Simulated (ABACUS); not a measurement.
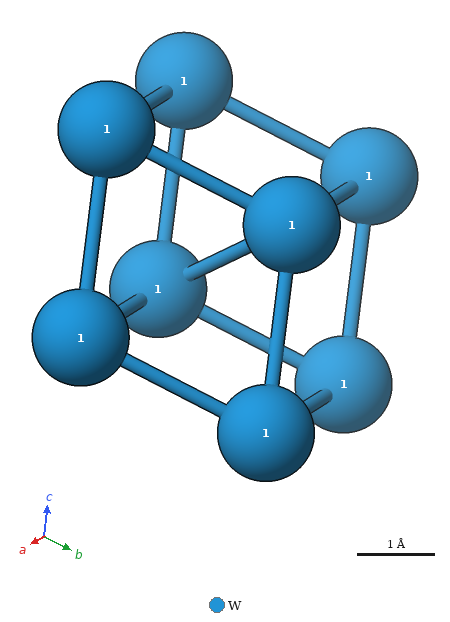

The starting structure (ball-and-stick view of the cell of the calculation, seen slightly off an axis; atoms are numbered from 1 in the order of the input).

**Geometry relaxation, with input and output: W (part 1 of 3)**

W (Im-3m, 1 atom in the cell), computed with Kohn-Sham DFT of a periodic cell, BLYP, SPMS ONCV 1.0 PBE, no spin polarisation (ABACUS 3.10.1).

The structure derives from an entry of the Crystallography Open Database.

## Output
```
ABACUS v3.10.1

               Atomic-orbital Based Ab-initio Computation at UStc

 ------------------------------------------------------------------------------------

 READING GENERAL INFORMATION
                           global_out_dir = OUT.W/
                           global_in_card = INPUT
                               pseudo_dir = ./
                              orbital_dir =
                                    DSIZE = 4
                                    GSIZE = 1

 READING UNITCELL INFORMATION
                                    ntype = 1
                  lattice constant (Bohr) = 5.17918
              lattice constant (Angstrom) = 2.7407

 READING ATOM TYPE 1
                               atom label = W
                      L=0, number of zeta = 1
                      L=1, number of zeta = 1
                      L=2, number of zeta = 1
             number of atom for this type = 1

                        TOTAL ATOM NUMBER = 1
CARTESIAN COORDINATES ( UNIT =       5.179176046600 Bohr ).
    atom                   x                   y                   z     mag                  vx                  vy                  vz
tauc_W1            0.0000000000        0.0000000000        0.0000000000  0.0000        0.0000000000        0.0000000000        0.0000000000

                          Volume (Bohr^3) = 106.945
                             Volume (A^3) = 15.8476

 Lattice vectors: (Cartesian coordinate: in unit of a_0)
             -0.57735            +0.57735            +0.57735
             +0.57735            -0.57735            +0.57735
             +0.57735            +0.57735            -0.57735
 Reciprocal vectors: (Cartesian coordinate: in unit of 2 pi/a_0)
                   +0           +0.866025           +0.866025
            +0.866025                  +0           +0.866025
            +0.866025           +0.866025                  +0
 The esolver type has been set to : ksdft_pw

                PAO radial cut off (Bohr) = 10

 Read in pseudopotential file is 74_W_14_2.3_2.5_pbe_n_v1.0.upf
                     pseudopotential type = NC
          exchange-correlation functional = PBE
                 nonlocal core correction = 1
                        valence electrons = 14
                                     lmax = 3
                           number of zeta = 4
                     number of projectors = 8
                           L of projector = 0
                           L of projector = 0
                           L of projector = 1
                           L of projector = 1
                           L of projector = 2
                           L of projector = 2
                           L of projector = 3
                           L of projector = 3
 XC functional updated to : GGA_X_B88+GGA_C_LYP
          exchange-correlation functional = GGA_X_B88+GGA_C_LYP
     initial pseudo atomic orbital number = 10

 SETUP THE ELECTRONS NUMBER
             electron number of element W = 14
       total electron number of element W = 14
            AUTOSET number of electrons:  = 14
                           occupied bands = 7
                                   NBANDS = 11
                                   NLOCAL = 9

%%%%%%%%%%%%%%%%%%%%%%%%%%%%%%%%%%%%%%%%%%%%%%%%%%%%%%%%%%%%%%%%%%%%%%%%%%%%%%%%%%%%%%%%%%%%%%%%%%%%%%%%%%
 Warning: the number of valence electrons in pseudopotential > 6 for W: [Xe] 4f14 5d4 6s2
 Pseudopotentials with additional electrons can yield (more) accurate outcomes, but may be less efficient.
 If you're confident that your chosen pseudopotential is appropriate, you can safely ignore this warning.
%%%%%%%%%%%%%%%%%%%%%%%%%%%%%%%%%%%%%%%%%%%%%%%%%%%%%%%%%%%%%%%%%%%%%%%%%%%%%%%%%%%%%%%%%%%%%%%%%%%%%%%%%%

 SETUP THE PLANE WAVE BASIS
 energy cutoff for charge/potential (unit:Ry) = 296
            fft grid for charge/potential = [ 30, 30, 30 ]
                        fft grid division = [ 1, 1, 1 ]
        big fft grid for charge/potential = [ 30, 30, 30 ]
                                     nbxx = 27000
                                     nrxx = 27000

 SETUP PLANE WAVES FOR CHARGE/POTENTIAL
                    number of plane waves = 9213
                         number of sticks = 603

 PARALLEL PW FOR CHARGE/POTENTIAL
     PROC   COLUMNS(POT)             PW
        1            603           9213
 --------------- sum -------------------
        1            603           9213
                            number of |g| = 125
                                  max |g| = 201
                                  min |g| = 0

----------- Double Check Mixing Parameters Begin ------------
mixing_type: broyden
mixing_beta: 0.7
mixing_gg0: 1
mixing_gg0_min: 0.1
mixing_ndim: 8
----------- Double Check Mixing Parameters End ------------

 LATTICE VECTORS: (CARTESIAN COORDINATE: IN UNIT OF A0)
             -0.57735            +0.57735            +0.57735
             +0.57735            -0.57735            +0.57735
             +0.57735            +0.57735            -0.57735
                       right hand lattice = 1
                                   NORM_A = 1
                                   NORM_B = 1
                                   NORM_C = 1
                           ALPHA (DEGREE) = 109.471
                           BETA  (DEGREE) = 109.471
                           GAMMA (DEGREE) = 109.471

 The lattice vectors have been changed (STRU_SIMPLE.cif)

(for optimal symmetric configuration:)
                             BRAVAIS TYPE = 2
                     BRAVAIS LATTICE NAME = 02. Cubic I (body-centered)
                                    ibrav = 2
                                    IBRAV = 2
                                  BRAVAIS = BODY CENTERED CUBIC
                       LATTICE CONSTANT A = 1.1547
Original cell was already a primitive cell.
                        ROTATION MATRICES = 48
              PURE POINT GROUP OPERATIONS = 48
                   SPACE GROUP OPERATIONS = 48
                              POINT GROUP = O_h
               POINT GROUP IN SPACE GROUP = O_h

 SETUP K-POINTS
                                    nspin = 1
                   Input type of k points = Monkhorst-Pack(Gamma)
                                   nkstot = 1000
                       right hand lattice = 1
(for reciprocal lattice: )
                             BRAVAIS TYPE = 3
                     BRAVAIS LATTICE NAME = 03. Cubic F (face-centered)
                                    ibrav = 3
                       right hand lattice = 1
(for k-lattice: )
                             BRAVAIS TYPE = 3
                     BRAVAIS LATTICE NAME = 03. Cubic F (face-centered)
                                    ibrav = 3
                       right hand lattice = 1
                        ROTATION MATRICES = 48
                               nkstot_ibz = 47
K-POINTS REDUCTION ACCORDING TO SYMMETRY
     IBZ    DIRECT_X    DIRECT_Y    DIRECT_Z  WEIGHT  ibz2bz
       1  0.00000000  0.00000000  0.00000000  0.0010       0
       2 -0.10000000  0.10000000  0.00000000  0.0120       1
       3 -0.20000000  0.20000000  0.00000000  0.0120       2
       4 -0.30000000  0.30000000  0.00000000  0.0120       3
       5 -0.40000000  0.40000000  0.00000000  0.0120       4
       6  0.50000000  0.50000000  0.00000000  0.0060       5
       7  0.10000000  0.10000000 -0.20000000  0.0240      11
       8 -0.10000000 -0.20000000  0.30000000  0.0480      12
       9 -0.40000000  0.30000000  0.10000000  0.0480      13
      10  0.50000000  0.40000000  0.10000000  0.0480      14
      11 -0.20000000 -0.20000000  0.40000000  0.0240      22
      12  0.50000000  0.30000000  0.20000000  0.0480      23
      13  0.40000000  0.40000000  0.20000000  0.0240      24
      14  0.40000000  0.30000000  0.30000000  0.0240      33
      15 -0.10000000 -0.10000000  0.30000000  0.0080     111
      16 -0.10000000 -0.20000000  0.40000000  0.0240     112
      17  0.50000000  0.30000000  0.10000000  0.0240     113
      18  0.40000000  0.40000000  0.10000000  0.0120     114
      19 -0.10000000  0.10000000  0.10000000  0.0060     119
      20  0.50000000  0.20000000  0.20000000  0.0240     122
      21  0.40000000  0.30000000  0.20000000  0.0480     123
      22 -0.20000000  0.20000000  0.10000000  0.0240     128
      23  0.30000000  0.30000000  0.30000000  0.0080     133
      24 -0.30000000  0.30000000  0.10000000  0.0240     137
      25 -0.30000000  0.20000000  0.20000000  0.0240     138
      26 -0.40000000  0.40000000  0.10000000  0.0240     146
      27 -0.40000000  0.30000000  0.20000000  0.0480     147
      28  0.50000000  0.50000000  0.10000000  0.0120     155
      29  0.50000000  0.40000000  0.20000000  0.0480     156
      30  0.50000000  0.30000000  0.30000000  0.0240     157
[... 17 further k points ...]

                               nkstot now = 47
[... K-POINTS DIRECT COORDINATES: 47 rows ...]

           k-point number in this process = 12
       minimum distributed K point number = 11
[... stars of the k points ...]

[... K-POINTS CARTESIAN COORDINATES: 12 rows ...]

[... K-POINTS DIRECT COORDINATES: 12 rows ...]

 SETUP PLANE WAVES FOR WAVE FUNCTIONS
     energy cutoff for wavefunc (unit:Ry) = 74
              fft grid for wave functions = [ 30, 30, 30 ]
                    number of plane waves = 1745
                         number of sticks = 201

 PARALLEL PW FOR WAVE FUNCTIONS
     PROC   COLUMNS(POT)             PW
        1            201           1745
 --------------- sum -------------------
        1            201           1745

 SETUP NONLOCAL PSEUDOPOTENTIALS IN PLANE WAVE BASIS
 W non-local projectors:
 projector 1 L=0
 projector 2 L=0
 projector 3 L=1
 projector 4 L=1
 projector 5 L=2
 projector 6 L=2
 projector 7 L=3
 projector 8 L=3
      TOTAL NUMBER OF NONLOCAL PROJECTORS = 32

 Init Non-Local PseudoPotential table :
 Init Non-Local-Pseudopotential done.

                                     npwx = 1157

 Make real space PAO into reciprocal space.
       max mesh points in Pseudopotential = 1001
     dq(describe PAO in reciprocal space) = 0.01
                                    max q = 1728

 number of pseudo atomic orbitals for W is 4
WARNING: norm of atomic wavefunction # 3 of atomic type W is 0.999981, renormalized
WARNING: norm of atomic wavefunction # 4 of atomic type W is 0.99991, renormalized

 -------------------------------------------
 STEP OF RELAXATION : 1
 -------------------------------------------
                                 init_chg = atomic

 PW ALGORITHM --------------- ION=   1  ELEC=   1--------------------------------
 Notice: Threshold on eigenvalues was too large.
 hsover_error=0.14 > DRHO=0.0265149
 Origin diag ethr = 0.01
 New diag ethr = 0.000189392

 Density error is 0.0270854540502
                          Error Threshold = 0.000189392403587
----------------------------------------------------------
     Energy           Rydberg                 eV
----------------------------------------------------------
 E_KohnSham     -151.4062458136      -2059.9876558532
 E_Harris       -152.3267795348      -2072.5121596624
 E_Fermi        1.7169810120         23.3607251207
----------------------------------------------------------

 PW ALGORITHM --------------- ION=   1  ELEC=   2--------------------------------

 Density error is 0.000790877704921
                          Error Threshold = 0.00019346752893
----------------------------------------------------------
     Energy           Rydberg                 eV
----------------------------------------------------------
 E_KohnSham     -151.4102142396      -2060.0416490594
 E_Harris       -151.4061625792      -2059.9865233910
 E_Fermi        1.6891319302         22.9818189238
----------------------------------------------------------

 PW ALGORITHM --------------- ION=   1  ELEC=   3--------------------------------

 Density error is 7.48918398396e-05
                          Error Threshold = 5.64912646372e-06
----------------------------------------------------------
     Energy           Rydberg                 eV
----------------------------------------------------------
 E_KohnSham     -151.4102741852      -2060.0424646606
 E_Harris       -151.4232977625      -2060.2196595204
 E_Fermi        1.6888962377         22.9786121632
----------------------------------------------------------

 PW ALGORITHM --------------- ION=   1  ELEC=   4--------------------------------

 Density error is 3.41191800547e-07
                          Error Threshold = 5.3494171314e-07
----------------------------------------------------------
     Energy           Rydberg                 eV
----------------------------------------------------------
 E_KohnSham     -151.4102786836      -2060.0425258644
 E_Harris       -151.4117124063      -2060.0620326634
 E_Fermi        1.6882765501         22.9701808816
----------------------------------------------------------

 PW ALGORITHM --------------- ION=   1  ELEC=   5--------------------------------

 Density error is 5.10813730902e-08
                          Error Threshold = 2.43708428962e-09
----------------------------------------------------------
     Energy           Rydberg                 eV
----------------------------------------------------------
 E_KohnSham     -151.4102789024      -2060.0425288420
 E_Harris       -151.4092458359      -2060.0284732511
 E_Fermi        1.6882409487         22.9696964996
----------------------------------------------------------

 PW ALGORITHM --------------- ION=   1  ELEC=   6--------------------------------

 Density error is 3.61813536003e-09
                          Error Threshold = 3.64866950644e-10
----------------------------------------------------------
     Energy           Rydberg                 eV
----------------------------------------------------------
 E_KohnSham     -151.4102789070      -2060.0425289038
 E_KS(sigma->0) -151.4101098591      -2060.0402288900
 E_Harris       -151.4100443380      -2060.0393374290
 E_band         -5.7546758670        -78.2963819341
 E_one_elec     -17.3998877892       -236.7376184944
 E_Hartree      17.1355230037        233.1407510602
 E_xc           -31.8742781442       -433.6718023986
 E_Ewald        -119.2712978815      -1622.7692590434
 E_entropy(-TS) -0.0003380957        -0.0046000276
 E_descf        0.0000000000         0.0000000000
 E_exx          0.0000000000         0.0000000000
 E_Fermi        1.6882556187         22.9698960942
----------------------------------------------------------

 charge density convergence is achieved
 final etot is -2060.0425289 eV
 EFERMI = 22.969896094 eV

 STATE ENERGY(eV) AND OCCUPATIONS    NSPIN == 1
[... levels at 12 further k points ...]

------------------------------------------------------------------------------------------
 TOTAL-FORCE (eV/Angstrom)
------------------------------------------------------------------------------------------
                        W1         0.0000000000         0.0000000000         0.0000000000
------------------------------------------------------------------------------------------

----------------------------------------------------------------
 TOTAL-STRESS (KBAR)
----------------------------------------------------------------
       164.7998500752         0.0000000000         0.0000000000
         0.0000000000       164.7998500752        -0.0000000000
        -0.0000000000        -0.0000000000       164.7998500752
----------------------------------------------------------------
 TOTAL-PRESSURE: 164.799850 KBAR

 Largest gradient in force is 0.000000 eV/A.
 Threshold is 0.005000 eV/A.

 Largest gradient in stress is 164.799850 kbar.
 Threshold is 0.200000 kbar.

 Relaxation is not converged yet!
CARTESIAN COORDINATES ( UNIT =       5.179176046600 Bohr ).
    atom                   x                   y                   z     mag                  vx                  vy                  vz
tauc_W1            0.0000000000        0.0000000000        0.0000000000  0.0000        0.0000000000        0.0000000000        0.0000000000

                          Volume (Bohr^3) = 135.283455
                             Volume (A^3) = 20.046916

 Lattice vectors: (Cartesian coordinate: in unit of a_0)
            -0.624407           +0.624407           +0.624407
            +0.624407           -0.624407           +0.624407
            +0.624407           +0.624407           -0.624407
 Reciprocal vectors: (Cartesian coordinate: in unit of 2 pi/a_0)
            +0.000000           +0.800760           +0.800760
            +0.800760           +0.000000           +0.800760
            +0.800760           +0.800760           +0.000000

 -------------------------------------------
 STEP OF RELAXATION : 2
 -------------------------------------------

[... set-up of the moved cell ...]

 PW ALGORITHM --------------- ION=   2  ELEC=   1--------------------------------
 Notice: Threshold on eigenvalues was too large.
 hsover_error=0.140000 > DRHO=0.001340
 Origin diag ethr = 0.010000
 New diag ethr = 0.000010

 Density error is 0.001340154065
                          Error Threshold = 0.000009573306
----------------------------------------------------------
     Energy           Rydberg                 eV
```

Command: `OMP_NUM_THREADS=1 mpirun -np 4 abacus > log`.
